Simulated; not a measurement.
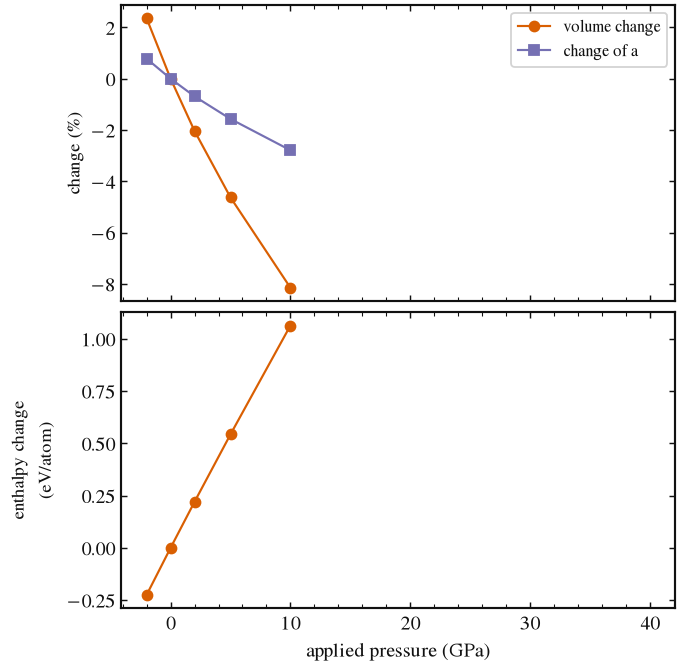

The plot gives the computed volume change, change of a and enthalpy change against applied pressure for Ag, space group Fm-3m (No. 225).

Cell as given: a = 2.933 Å, b = 2.933 Å, c = 2.933 Å, α = 60.00°, β = 60.00°, γ = 60.00°; 1 atom.

Calculation: volume, enthalpy and cell of a crystal along a series of hydrostatic pressures at zero temperature, keeping its symmetry; changes are against the given cell; the k mesh follows the cell and the gap; plane waves with PAW datasets, Γ-centred k mesh; energies extrapolated to zero smearing. Level: PBE, no spin polarisation.

- wave cutoff: 420 eV
- occupations: Gaussian
- k mesh at zero pressure: 18×18×18
- smearing width at zero pressure: 0.1 eV

The change of b equals the change of a; the change of c equals the change of a.

The points at applied pressure 20 GPa and 40 GPa are left out of the plot. What values does the calculation give there?

```csv
applied pressure (GPa),volume change (%),change of a (%),enthalpy change (eV/atom)
20,-13.38,-4.67,2.06
40,-20.32,-7.29,3.90
```

Time and hardware: 7 timed runs behind this took 8 to 13 s of wall time each (median 8.2 s), on one thread of Arm Neoverse V2. Among them: PBE cell relaxation, 13 s. The hosts were shared, so the times are rough. The program was a development build.
